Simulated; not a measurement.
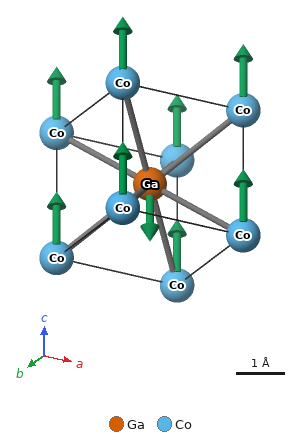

One vibrational mode of solid GaCo at the zone centre. The green arrows give the relative displacements of the atoms. Style: ball-and-stick. Shown: the cell of the calculation, from a free direction.

Theory: DFT PBE, scalar-relativistic, plane waves, PAW.

Input file:
```yaml
crystal:
  lattice:
    - [2.882055002, 0.0, 0.0]
    - [0.0, 2.882055002, 0.0]
    - [0.0, 0.0, 2.882055002]
  atoms:
    - { symbol: Ga, position: [0.5, 0.5, 0.5] }
    - { symbol: Co, position: [0.0, 0.0, 0.0] }
basis:
  ecutwfc: 420
kpoints:
  mp_grid: { grid: [20, 20, 20] }
hamiltonian:
  xc: pbe
scf:
  occupations: { method: gaussian, width: 0.2 }
output:
  eigenvalues: true
phonons:
  method: dfpt
  eigenvectors: true
```

Command:
```bash
dft run input.yaml --threads 1 --pin off --max-ram 2560MiB --backend cpu --events-out ev --progress --plain --runs-dir out
```

The frequencies depend somewhat on the k-mesh and the smearing.

> Describe the mode and give its frequency.

This is the T₁u mode (triply degenerate; one member of the set is drawn) at 227 cm⁻¹, the only optical level, infrared-active by symmetry. The Co sublattice moves against the Ga sublattice, along c; the kinetic energy is shared as Co 54 %, Ga 46 %. In this calculation the crystal has no gap, so free carriers would screen its infrared response.

Run time: the PBE phonon run behind this took 73 s of wall time on one thread of Arm Neoverse V2, with a peak memory of 1.3 GiB. The host was shared, and the program was a development build.
